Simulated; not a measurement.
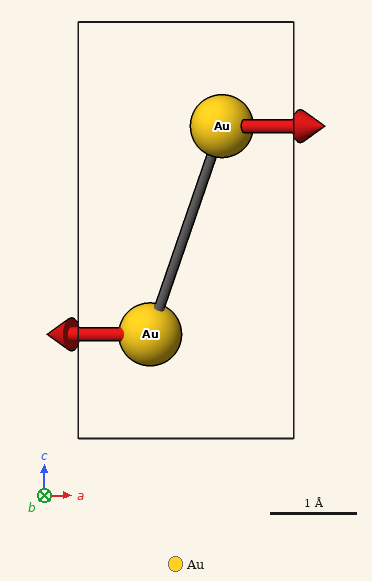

The lowest optical mode of solid Au, space group P6₃/mmc (No. 194), at the zone centre. The red arrows are the displacements of the atoms (eigenvector over the root of the mass), of arbitrary overall length and sign. The picture is a ball-and-stick view of the conventional cell, seen along the b axis. Lengths and directions refer to the drawn axes.

All numbers below come from an electronic-structure code, DFT PBE, scalar-relativistic, plane waves, PAW.

Input file:
```yaml
crystal:
  lattice:
    - [1.4582280062, -2.5259136577, 0.0]
    - [1.4582280062, 2.5259136577, 0.0]
    - [0.0, 0.0, 4.8893443209]
  atoms:
    - { symbol: Au, position: [0.666636378, 0.333363622, 0.25] }
    - { symbol: Au, position: [0.333363622, 0.666636378, 0.75] }
basis:
  ecutwfc: 420
kpoints:
  mp_grid: { grid: [16, 16, 10] }
hamiltonian:
  xc: pbe
scf:
  occupations: { method: fermi_dirac, width: 0.15 }
output:
  eigenvalues: true
phonons:
  method: dfpt
  eigenvectors: true
  qmesh: [4, 4, 2]
  temperatures: { t_max: 1000, t_step: 100 }
  qpath:
    path:
      - [[0.0, 0.0, 0.0], [-1.867e-05, 0.50000467, 0.0], [-0.33336134, 0.66668534, 0.0], [0.0, 0.0, 0.0], [0.0, 0.0, 0.5], [-1.867e-05, 0.50000467, 0.5], [-0.33336134, 0.66668534, 0.5], [0.0, 0.0, 0.5]]
      - [[-1.867e-05, 0.50000467, 0.5], [-1.867e-05, 0.50000467, 0.0]]
      - [[-0.33336134, 0.66668534, 0.5], [-0.33336134, 0.66668534, 0.0]]
    npoints: 8
```

Run as
```bash
dft run input.yaml --threads 2 --pin off --max-ram 7168MiB --backend cpu --events-out ev --progress --plain --runs-dir out
```

The frequencies depend somewhat on the k-mesh and the smearing.

> Is the structure stable against all modes at this point?

Yes: this softest mode has a real frequency, and so have all others here. That speaks for this wave vector alone: the rest of the zone isn't judged here. This is the E₂g mode (doubly degenerate; one member of the set is drawn) at 35 cm⁻¹, the lowest optical level, Raman-active by symmetry. All motion is along a; atoms of one kind move against one another, with no net shift of their sublattice.

Cost: the PBE phonon run behind this needed 17 min (wall time) on 2 threads of Intel Xeon Platinum 8488C (Sapphire Rapids), with a peak memory of 3 GiB. The host was shared with other jobs. The program was a development build.
